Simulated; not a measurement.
The structure in question:

```
I Na
1.0
     6.45926    0.00000    0.00000
     0.00000    6.58263    0.00000
     0.00000    0.00000    6.45926
I Na
4 4
Direct
  0.50000 0.00000 0.00000
  0.00000 0.50000 0.00000
  0.00000 0.00000 0.50000
  0.50000 0.50000 0.50000
  0.00000 0.00000 0.00000
  0.50000 0.50000 0.00000
  0.50000 0.00000 0.50000
  0.00000 0.50000 0.50000
```

### Describe what this structure looks like.

The stoichiometry is NaI. Strictly the space group is I4/mmm (No. 139, within 0.01 Å). It is a distorted form of a face-centred cubic structure, space group Fm-3m (No. 225) within 0.25 Å: rock salt (NaCl type). Atoms per cell: 8 (4 Na, 4 I). Each I atom has six Na in an octahedral arrangement at 3.23 to 3.29 Å around it. About every Na there are six I in an octahedral arrangement at 3.23 to 3.29 Å. The bonds build a three-dimensional framework.

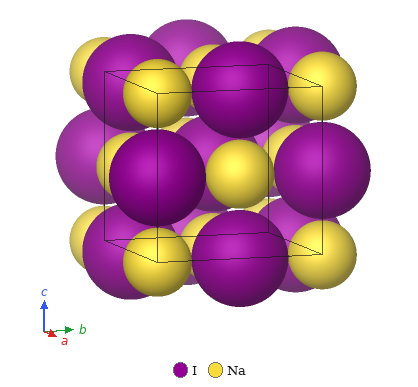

Crystal structure, space-filling style, seen slightly off an axis. The lines enclose the drawn cell (a repeat of the simulation cell); boundary atoms appear with their images. Colours: sodium yellow, iodine pink.

The initial geometry was a structure based on an entry of the Crystallography Open Database. The cell was then strained or its atoms displaced on purpose. A calculation with the program used it as input.

Cost: the HSE06 single point behind this (2 atoms in its input) took 43 s of wall time on 4 threads of Intel Xeon Platinum 8259CL (Skylake/Cascade Lake), with a peak memory of 2 GiB. Launch command: `dft run input.yaml --threads 4 --pin off --max-ram 5529MiB --backend cpu --events-out ev --progress --plain --runs-dir out`. The host was shared, and the program was a development build.
